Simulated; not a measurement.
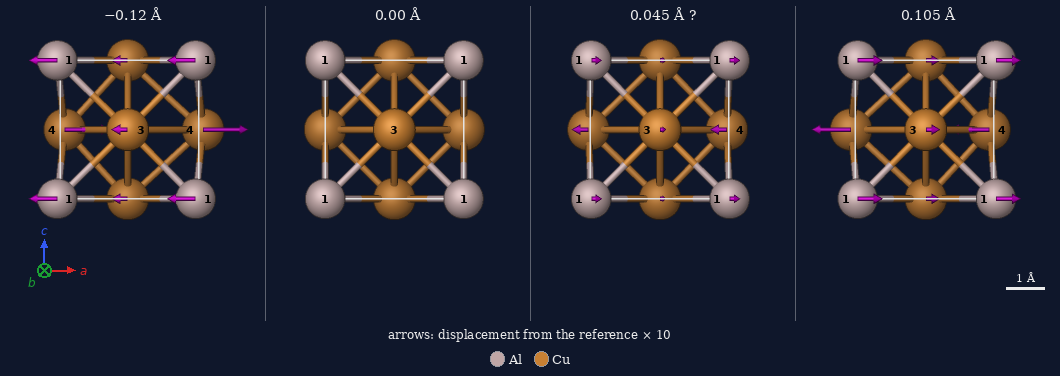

Energy scan for crystalline AlCu3 (Pm-3m), in which a normal mode at the zone centre (one arbitrary combination within a set of 3 degenerate modes) is frozen in with the cell fixed, the amplitude being the largest displacement of an atom. Style: ball-and-stick. Shown: the cell of the calculation, along the b axis. Purple arrows: displacements from the reference.

All numbers below come from an electronic-structure code, DFT r2SCAN, scalar-relativistic, plane waves, PAW. (plane-wave cutoff 500 eV; k-point mesh 14 × 14 × 14; occupations gaussian; smearing width 0.15 eV; no spin polarisation). Energies (free energies at the smearing named) are counted from the relaxed crystal.

```csv
largest displacement (Å),energy change (meV/cell)
−0.120,97.2
−0.060,24.2
0.000,0.0
0.015,1.5
0.030,6.0
0.045,?
0.075,37.8
0.090,54.5
0.105,74.3
```

**Fill in the missing row.**

A straight line between the two neighbours gives 16.6 meV/cell. A cubic through the four nearest rows (0.015, 0.030, 0.075, 0.090) gives, with Lagrange weights, (−0.3000)(1.5) + (1.0000)(6.0) + (0.5000)(37.8) + (−0.2000)(54.5) = 13.5 meV/cell. The calculation gives 13.6 meV/cell, so the cubic is 0.1 meV/cell too low and the straight line 3.0 meV/cell too high, as the curve bends upwards here.

The whole profile:

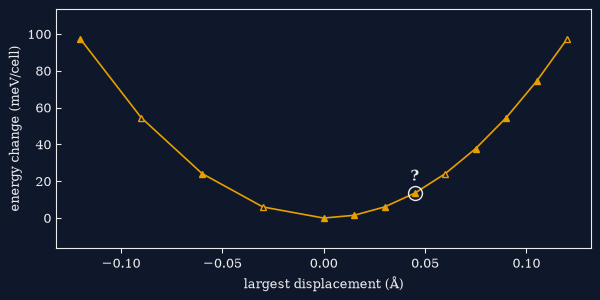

Wall-clock times, where recorded: r2SCAN single point (9 runs, 4 atoms), 26 to 57 s each on 1 to 2 threads; r2SCAN phonon run, 2.4 min on 2 threads. They ran on Arm Neoverse V2 or virtual AMD Turin (Zen 5). The times give a sense of scale, and aren't a controlled comparison. The hosts were shared, so the times are rough. The program was a development build.
